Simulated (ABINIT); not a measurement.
# Geometry relaxation, with input and output: Sr3SnO (part 3 of 3)

The same run, continued: Sr3SnO (Pm-3m, 5 atoms in the cell); Kohn-Sham DFT of a periodic cell, LDA, PseudoDojo NC SR LDA v0.4.1 standard, no spin polarisation (ABINIT 10.8.3); cutoff 1142.88 eV, 4×4×4 k-mesh, fermi-dirac of 0.05 eV. The structure derives from an entry of the Crystallography Open Database.

Geometry of the input (Å; fractional positions):
```
5.1200  0.0000  0.0000
0.0000  5.1200  0.0000
0.0000  0.0000  5.1200
Sn 0.0000  0.0000  0.0000
Sr 0.5000  0.5000  0.0000
Sr 0.5000  0.0000  0.5000
Sr 0.0000  0.5000  0.5000
O  0.5000  0.5000  0.5000
```

## The program's output, continued
```
 Cartesian coordinates (xcart) [bohr]
  0.00000000000000E+00  0.00000000000000E+00  0.00000000000000E+00
  4.74477436938204E+00  4.74477436938204E+00  0.00000000000000E+00
  4.74477436938204E+00  0.00000000000000E+00  4.74477436938204E+00
  0.00000000000000E+00  4.74477436938204E+00  4.74477436938204E+00
  4.74477436938204E+00  4.74477436938204E+00  4.74477436938204E+00
 Reduced coordinates (xred)
  0.00000000000000E+00  0.00000000000000E+00  0.00000000000000E+00
  5.00000000000000E-01  5.00000000000000E-01  0.00000000000000E+00
  5.00000000000000E-01  0.00000000000000E+00  5.00000000000000E-01
  0.00000000000000E+00  5.00000000000000E-01  5.00000000000000E-01
  5.00000000000000E-01  5.00000000000000E-01  5.00000000000000E-01
 Cartesian forces (fcart) [Ha/bohr]; max,rms= 0.00000E+00 0.00000E+00 (free atoms)
 -0.00000000000000E+00 -0.00000000000000E+00 -0.00000000000000E+00
 -0.00000000000000E+00 -0.00000000000000E+00 -0.00000000000000E+00
 -0.00000000000000E+00 -0.00000000000000E+00 -0.00000000000000E+00
 -0.00000000000000E+00 -0.00000000000000E+00 -0.00000000000000E+00
 -0.00000000000000E+00 -0.00000000000000E+00 -0.00000000000000E+00
 Gradient of E wrt nuclear positions in reduced coordinates (gred)
  0.00000000000000E+00  0.00000000000000E+00  0.00000000000000E+00
  0.00000000000000E+00  0.00000000000000E+00  0.00000000000000E+00
  0.00000000000000E+00  0.00000000000000E+00  0.00000000000000E+00
  0.00000000000000E+00  0.00000000000000E+00  0.00000000000000E+00
  0.00000000000000E+00  0.00000000000000E+00  0.00000000000000E+00
 Scale of Primitive Cell (acell) [bohr]
  9.48954873876407E+00  9.48954873876407E+00  9.48954873876407E+00
 Real space primitive translations (rprimd) [bohr]
  9.48954873876407E+00  0.00000000000000E+00  0.00000000000000E+00
  0.00000000000000E+00  9.48954873876407E+00  0.00000000000000E+00
  0.00000000000000E+00  0.00000000000000E+00  9.48954873876407E+00
 Unitary Cell Volume (ucvol) [Bohr^3]=  8.54548432901343E+02
 Angles (23,13,12)= [degrees]
  9.00000000000000E+01  9.00000000000000E+01  9.00000000000000E+01
 Lengths [Bohr]
  9.48954873876407E+00  9.48954873876407E+00  9.48954873876407E+00
 Stress tensor in cartesian coordinates (strten) [Ha/bohr^3]
  5.18427543463873E-07  0.00000000000000E+00  0.00000000000000E+00
  0.00000000000000E+00  5.18427543467342E-07  0.00000000000000E+00
  0.00000000000000E+00  0.00000000000000E+00  5.18427543469077E-07
 Total energy (etotal) [Ha]= -1.98118444246097E+02

 Difference of energy with previous step (new-old):
           Absolute (Ha)=-1.30312E-05
           Relative     =-6.57746E-08

--- Iteration: ( 5/50) Internal Cycle: (1/1)
--------------------------------------------------------------------------------

---SELF-CONSISTENT-FIELD CONVERGENCE--------------------------------------------

--- !BeginCycle
iteration_state: {dtset: 1, itime: 5, icycle: 1, }
solver: {iscf: 7, nstep: 80, nline: 4, wfoptalg: 0, }
tolerances: {tolvrs: 1.00E-12, }
...

     iter   Etot(hartree)      deltaE(h)  residm     vres2
 ETOT  1  -198.11844099572    -1.981E+02 1.406E-05 3.178E-02
 ETOT  2  -198.11843893461     2.061E-06 9.848E-06 3.051E-02
 ETOT  3  -198.11844367383    -4.739E-06 1.936E-05 5.547E-03
 ETOT  4  -198.11844429826    -6.244E-07 7.188E-06 1.755E-04
 ETOT  5  -198.11844430631    -8.048E-09 1.358E-05 1.260E-05
 ETOT  6  -198.11844430722    -9.103E-10 4.964E-06 1.666E-07
 ETOT  7  -198.11844430724    -1.978E-11 9.343E-06 2.172E-09
 ETOT  8  -198.11844430724    -3.126E-12 3.414E-06 1.451E-11
 ETOT  9  -198.11844430724     8.612E-12 6.380E-06 8.748E-12
 ETOT 10  -198.11844430724    -4.491E-12 2.333E-06 2.260E-13

 At SCF step   10       vres2   =  2.26E-13 < tolvrs=  1.00E-12 =>converged.

 Cartesian components of stress tensor (hartree/bohr^3)
  sigma(1 1)=  3.74253674E-09  sigma(3 2)=  0.00000000E+00
  sigma(2 2)=  3.74253675E-09  sigma(3 1)=  0.00000000E+00
  sigma(3 3)=  3.74253675E-09  sigma(2 1)=  0.00000000E+00

--- !ResultsGS
iteration_state: {dtset: 1, itime: 5, icycle: 1, }
comment   : Summary of ground state results
lattice_vectors:
- [  9.4886722,   0.0000000,   0.0000000, ]
- [  0.0000000,   9.4886722,   0.0000000, ]
- [  0.0000000,   0.0000000,   9.4886722, ]
lattice_lengths: [   9.48867,    9.48867,    9.48867, ]
lattice_angles: [ 90.000,  90.000,  90.000, ] # degrees, (23, 13, 12)
lattice_volume:   8.5431166E+02
convergence: {deltae: -4.491E-12, res2:  2.260E-13, residm:  2.333E-06, diffor: null, }
etotal    :  -1.98118444E+02
entropy   :   0.00000000E+00
fermie    :   2.81798475E-01
cartesian_stress_tensor: # hartree/bohr^3
- [  3.74253674E-09,   0.00000000E+00,   0.00000000E+00, ]
- [  0.00000000E+00,   3.74253675E-09,   0.00000000E+00, ]
- [  0.00000000E+00,   0.00000000E+00,   3.74253675E-09, ]
pressure_GPa:  -1.1011E-04
xred      :
- [  0.0000E+00,   0.0000E+00,   0.0000E+00, Sn]
- [  5.0000E-01,   5.0000E-01,   0.0000E+00, Sr]
- [  5.0000E-01,   0.0000E+00,   5.0000E-01, Sr]
- [  0.0000E+00,   5.0000E-01,   5.0000E-01, Sr]
- [  5.0000E-01,   5.0000E-01,   5.0000E-01,  O]
cartesian_forces: # hartree/bohr
- [ -0.00000000E+00,  -0.00000000E+00,  -0.00000000E+00, ]
- [ -0.00000000E+00,  -0.00000000E+00,  -0.00000000E+00, ]
- [ -0.00000000E+00,  -0.00000000E+00,  -0.00000000E+00, ]
- [ -0.00000000E+00,  -0.00000000E+00,  -0.00000000E+00, ]
- [ -0.00000000E+00,  -0.00000000E+00,  -0.00000000E+00, ]
force_length_stats: {min:   0.00000000E+00, max:   0.00000000E+00, mean:   0.00000000E+00, }
...

 Integrated electronic density in atomic spheres:
 ------------------------------------------------
 Atom  Sphere_radius  Integrated_density
    1        2.00000         10.56510867
    2        2.00000          6.74662777
    3        2.00000          6.74662777
    4        2.00000          6.74662777
    5        2.00000          6.11998815

---OUTPUT-----------------------------------------------------------------------

 Cartesian coordinates (xcart) [bohr]
  0.00000000000000E+00  0.00000000000000E+00  0.00000000000000E+00
  4.74433610314205E+00  4.74433610314205E+00  0.00000000000000E+00
  4.74433610314205E+00  0.00000000000000E+00  4.74433610314205E+00
  0.00000000000000E+00  4.74433610314205E+00  4.74433610314205E+00
  4.74433610314205E+00  4.74433610314205E+00  4.74433610314205E+00
 Reduced coordinates (xred)
  0.00000000000000E+00  0.00000000000000E+00  0.00000000000000E+00
  5.00000000000000E-01  5.00000000000000E-01  0.00000000000000E+00
  5.00000000000000E-01  0.00000000000000E+00  5.00000000000000E-01
  0.00000000000000E+00  5.00000000000000E-01  5.00000000000000E-01
  5.00000000000000E-01  5.00000000000000E-01  5.00000000000000E-01
 Cartesian forces (fcart) [Ha/bohr]; max,rms= 0.00000E+00 0.00000E+00 (free atoms)
 -0.00000000000000E+00 -0.00000000000000E+00 -0.00000000000000E+00
 -0.00000000000000E+00 -0.00000000000000E+00 -0.00000000000000E+00
 -0.00000000000000E+00 -0.00000000000000E+00 -0.00000000000000E+00
 -0.00000000000000E+00 -0.00000000000000E+00 -0.00000000000000E+00
 -0.00000000000000E+00 -0.00000000000000E+00 -0.00000000000000E+00
 Gradient of E wrt nuclear positions in reduced coordinates (gred)
  0.00000000000000E+00  0.00000000000000E+00  0.00000000000000E+00
  0.00000000000000E+00  0.00000000000000E+00  0.00000000000000E+00
  0.00000000000000E+00  0.00000000000000E+00  0.00000000000000E+00
  0.00000000000000E+00  0.00000000000000E+00  0.00000000000000E+00
  0.00000000000000E+00  0.00000000000000E+00  0.00000000000000E+00
 Scale of Primitive Cell (acell) [bohr]
  9.48867220628411E+00  9.48867220628411E+00  9.48867220628411E+00
 Real space primitive translations (rprimd) [bohr]
  9.48867220628411E+00  0.00000000000000E+00  0.00000000000000E+00
  0.00000000000000E+00  9.48867220628411E+00  0.00000000000000E+00
  0.00000000000000E+00  0.00000000000000E+00  9.48867220628411E+00
 Unitary Cell Volume (ucvol) [Bohr^3]=  8.54311655486800E+02
 Angles (23,13,12)= [degrees]
  9.00000000000000E+01  9.00000000000000E+01  9.00000000000000E+01
 Lengths [Bohr]
  9.48867220628411E+00  9.48867220628411E+00  9.48867220628411E+00
 Stress tensor in cartesian coordinates (strten) [Ha/bohr^3]
  3.74253674492037E-09  0.00000000000000E+00  0.00000000000000E+00
  0.00000000000000E+00  3.74253675099190E-09  0.00000000000000E+00
  0.00000000000000E+00  0.00000000000000E+00  3.74253675185926E-09
 Total energy (etotal) [Ha]= -1.98118444307241E+02

 Difference of energy with previous step (new-old):
           Absolute (Ha)=-6.11440E-08
           Relative     =-3.08623E-10

 At Broyd/MD step   5, gradients are converged :
  max grad (force/stress) = 3.7425E-07 < tolmxf= 2.0000E-05 ha/bohr (free atoms)

================================================================================

 ----iterations are completed or convergence reached----

 Mean square residual over all n,k,spin=   77.779E-10; max=  23.334E-07
 reduced coordinates (array xred) for    5 atoms
       0.000000000000      0.000000000000      0.000000000000
       0.500000000000      0.500000000000      0.000000000000
       0.500000000000      0.000000000000      0.500000000000
       0.000000000000      0.500000000000      0.500000000000
       0.500000000000      0.500000000000      0.500000000000
 rms dE/dt=  0.0000E+00; max dE/dt=  0.0000E+00; dE/dt below (all hartree)
    1       0.000000000000      0.000000000000      0.000000000000
    2       0.000000000000      0.000000000000      0.000000000000
    3       0.000000000000      0.000000000000      0.000000000000
    4       0.000000000000      0.000000000000      0.000000000000
    5       0.000000000000      0.000000000000      0.000000000000

 cartesian coordinates (angstrom) at end:
    1      0.00000000000000     0.00000000000000     0.00000000000000
    2      2.51059454494390     2.51059454494390     0.00000000000000
    3      2.51059454494390     0.00000000000000     2.51059454494390
    4      0.00000000000000     2.51059454494390     2.51059454494390
    5      2.51059454494390     2.51059454494390     2.51059454494390

 cartesian forces (hartree/bohr) at end:
    1     -0.00000000000000    -0.00000000000000    -0.00000000000000
    2     -0.00000000000000    -0.00000000000000    -0.00000000000000
    3     -0.00000000000000    -0.00000000000000    -0.00000000000000
    4     -0.00000000000000    -0.00000000000000    -0.00000000000000
    5     -0.00000000000000    -0.00000000000000    -0.00000000000000
 frms,max,avg= 0.0000000E+00 0.0000000E+00   0.000E+00  0.000E+00  0.000E+00 h/b

 cartesian forces (eV/Angstrom) at end:
    1     -0.00000000000000    -0.00000000000000    -0.00000000000000
    2     -0.00000000000000    -0.00000000000000    -0.00000000000000
    3     -0.00000000000000    -0.00000000000000    -0.00000000000000
    4     -0.00000000000000    -0.00000000000000    -0.00000000000000
    5     -0.00000000000000    -0.00000000000000    -0.00000000000000
 frms,max,avg= 0.0000000E+00 0.0000000E+00   0.000E+00  0.000E+00  0.000E+00 e/A
 length scales=  9.488672206284  9.488672206284  9.488672206284 bohr
              =  5.021189089888  5.021189089888  5.021189089888 angstroms
 Fermi (or HOMO) energy (hartree) =   0.28180   Average Vxc (hartree)=  -0.37378
 Eigenvalues (hartree) for nkpt=  10  k points:
 kpt#   1, nband= 30, wtk=  0.01563, kpt=  0.0000  0.0000  0.0000 (reduced coord)
  -1.03400   -1.02786   -1.02786   -0.47236   -0.47236   -0.47236   -0.47206   -0.47206
  -0.39579   -0.39092   -0.39092   -0.39092   -0.36997   -0.36997   -0.36997   -0.36136
  -0.36136   -0.36136    0.00442    0.14408    0.14408    0.14408    0.26843    0.26843
   0.28359    0.28359    0.28359    0.29314    0.29314    0.29314
      occupation numbers for kpt#   1
   2.00000    2.00000    2.00000    2.00000    2.00000    2.00000    2.00000    2.00000
   2.00000    2.00000    2.00000    2.00000    2.00000    2.00000    2.00000    2.00000
   2.00000    2.00000    2.00000    2.00000    2.00000    2.00000    1.99861    1.99861
   0.54765    0.54765    0.54765    0.00416    0.00416    0.00416
 prteigrs : prtvol=0 or 1, do not print more k-points.

--- !EnergyTerms
iteration_state     : {dtset: 1, itime: 5, icycle: 1, }
comment             : Components of total free energy in Hartree
kinetic             :  8.54557187666645E+01
hartree             :  3.85224078479028E+01
xc                  : -5.09972525944840E+01
Ewald energy        : -1.32659980370244E+02
psp_core            :  4.41398598173632E+00
local_psp           : -1.33683227556542E+02
non_local_psp       : -9.16994672464038E+00
internal            : -1.98118294649606E+02
'-kT*entropy'       : -1.49657634703682E-04
total_energy        : -1.98118444307241E+02
total_energy_eV     : -5.39107751049721E+03
band_energy         : -1.63215432136936E+01
...

 Cartesian components of stress tensor (hartree/bohr^3)
  sigma(1 1)=  3.74253674E-09  sigma(3 2)=  0.00000000E+00
  sigma(2 2)=  3.74253675E-09  sigma(3 1)=  0.00000000E+00
  sigma(3 3)=  3.74253675E-09  sigma(2 1)=  0.00000000E+00

-Cartesian components of stress tensor (GPa)         [Pressure= -1.1011E-04 GPa]
- sigma(1 1)=  1.10109233E-04  sigma(3 2)=  0.00000000E+00
- sigma(2 2)=  1.10109233E-04  sigma(3 1)=  0.00000000E+00
- sigma(3 3)=  1.10109233E-04  sigma(2 1)=  0.00000000E+00

== END DATASET(S) ==============================================================
================================================================================

 -outvars: echo values of variables after computation  --------
            acell      9.4886722063E+00  9.4886722063E+00  9.4886722063E+00 Bohr
           etotal     -1.9811844431E+02
            fcart     -0.0000000000E+00 -0.0000000000E+00 -0.0000000000E+00
                      -0.0000000000E+00 -0.0000000000E+00 -0.0000000000E+00
                      -0.0000000000E+00 -0.0000000000E+00 -0.0000000000E+00
                      -0.0000000000E+00 -0.0000000000E+00 -0.0000000000E+00
                      -0.0000000000E+00 -0.0000000000E+00 -0.0000000000E+00
           strten      3.7425367449E-09  3.7425367510E-09  3.7425367519E-09
                       0.0000000000E+00  0.0000000000E+00  0.0000000000E+00
           xangst      0.0000000000E+00  0.0000000000E+00  0.0000000000E+00
                       2.5105945449E+00  2.5105945449E+00  0.0000000000E+00
                       2.5105945449E+00  0.0000000000E+00  2.5105945449E+00
                       0.0000000000E+00  2.5105945449E+00  2.5105945449E+00
                       2.5105945449E+00  2.5105945449E+00  2.5105945449E+00
             xred      0.0000000000E+00  0.0000000000E+00  0.0000000000E+00
                       5.0000000000E-01  5.0000000000E-01  0.0000000000E+00
                       5.0000000000E-01  0.0000000000E+00  5.0000000000E-01
                       0.0000000000E+00  5.0000000000E-01  5.0000000000E-01
                       5.0000000000E-01  5.0000000000E-01  5.0000000000E-01
 Calculation completed.
```

## Trajectory as extended XYZ (Å, eV, eV/Å), 5 frames, from step=0 to step=4
```
5
Lattice="5.1200 0.0000 0.0000 0.0000 5.1200 0.0000 0.0000 0.0000 5.1200" Properties=species:S:1:pos:R:3:forces:R:3 step=0 energy=-5391.00681
Sn    0.0000    0.0000    0.0000    0.0000   0.0000   0.0000
Sr    2.5600    2.5600    0.0000    0.0000   0.0000   0.0000
Sr    2.5600    0.0000    2.5600    0.0000   0.0000   0.0000
Sr    0.0000    2.5600    2.5600    0.0000   0.0000   0.0000
O     2.5600    2.5600    2.5600    0.0000   0.0000   0.0000
5
Lattice="5.1053 0.0000 0.0000 0.0000 5.1053 0.0000 0.0000 0.0000 5.1053" Properties=species:S:1:pos:R:3:forces:R:3 step=1 energy=-5391.02583
Sn    0.0000    0.0000    0.0000    0.0000   0.0000   0.0000
Sr    2.5526    2.5526    0.0000    0.0000   0.0000   0.0000
Sr    2.5526    0.0000    2.5526    0.0000   0.0000   0.0000
Sr    0.0000    2.5526    2.5526    0.0000   0.0000   0.0000
O     2.5526    2.5526    2.5526    0.0000   0.0000   0.0000
5
Lattice="5.0144 0.0000 0.0000 0.0000 5.0144 0.0000 0.0000 0.0000 5.0144" Properties=species:S:1:pos:R:3:forces:R:3 step=2 energy=-5391.07715
Sn    0.0000    0.0000    0.0000    0.0000   0.0000   0.0000
Sr    2.5072    2.5072    0.0000    0.0000   0.0000   0.0000
Sr    2.5072    0.0000    2.5072    0.0000   0.0000   0.0000
Sr    0.0000    2.5072    2.5072    0.0000   0.0000   0.0000
O     2.5072    2.5072    2.5072    0.0000   0.0000   0.0000
5
Lattice="5.0217 0.0000 0.0000 0.0000 5.0217 0.0000 0.0000 0.0000 5.0217" Properties=species:S:1:pos:R:3:forces:R:3 step=3 energy=-5391.07751
Sn    0.0000    0.0000    0.0000    0.0000   0.0000   0.0000
Sr    2.5108    2.5108    0.0000    0.0000   0.0000   0.0000
Sr    2.5108    0.0000    2.5108    0.0000   0.0000   0.0000
Sr    0.0000    2.5108    2.5108    0.0000   0.0000   0.0000
O     2.5108    2.5108    2.5108    0.0000   0.0000   0.0000
5
Lattice="5.0212 0.0000 0.0000 0.0000 5.0212 0.0000 0.0000 0.0000 5.0212" Properties=species:S:1:pos:R:3:forces:R:3 step=4 energy=-5391.07751
Sn    0.0000    0.0000    0.0000    0.0000   0.0000   0.0000
Sr    2.5106    2.5106    0.0000    0.0000   0.0000   0.0000
Sr    2.5106    0.0000    2.5106    0.0000   0.0000   0.0000
Sr    0.0000    2.5106    2.5106    0.0000   0.0000   0.0000
O     2.5106    2.5106    2.5106    0.0000   0.0000   0.0000
```

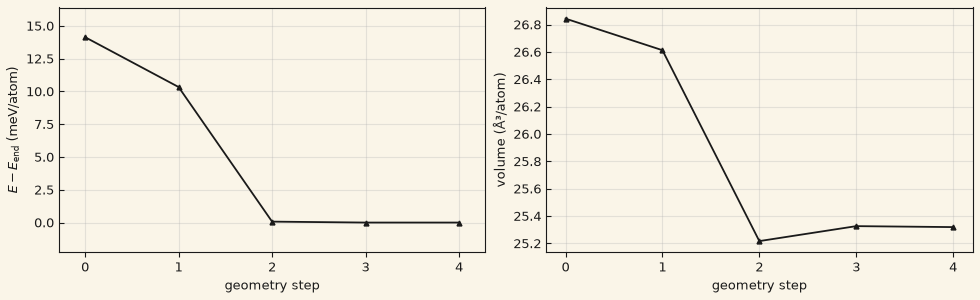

Progress of the relaxation, step by step (steps are counted from 0).

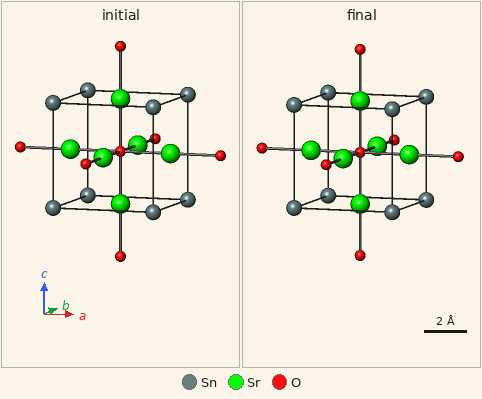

Before (left) and after (right) the relaxation, at one scale (ball-and-stick view of the cell of the calculation, with bonded neighbours outside it, seen slightly off an axis). After 4 geometry steps the energy has fallen by 14.1 meV per atom. All forces vanish by symmetry, so only the cell relaxes. No atom moves by more than 0.005 Å relative to the cell. The volume changes by −5.7 %, with a = b = c 5.120 → 5.021 Å (−1.9 %). Distances before and after: Sr2–O5 2.560 → 2.511 Å. The space group stays Pm-3m (No. 221). (Atoms are counted from 1 in the order of the input.)

The LDA cell relaxation behind this (5 atoms in its input) took 15 min on one thread of Arm Neoverse V1. The command was `abinit run.abi > log 2>&1`. The host was shared with other jobs, which can slow a run.
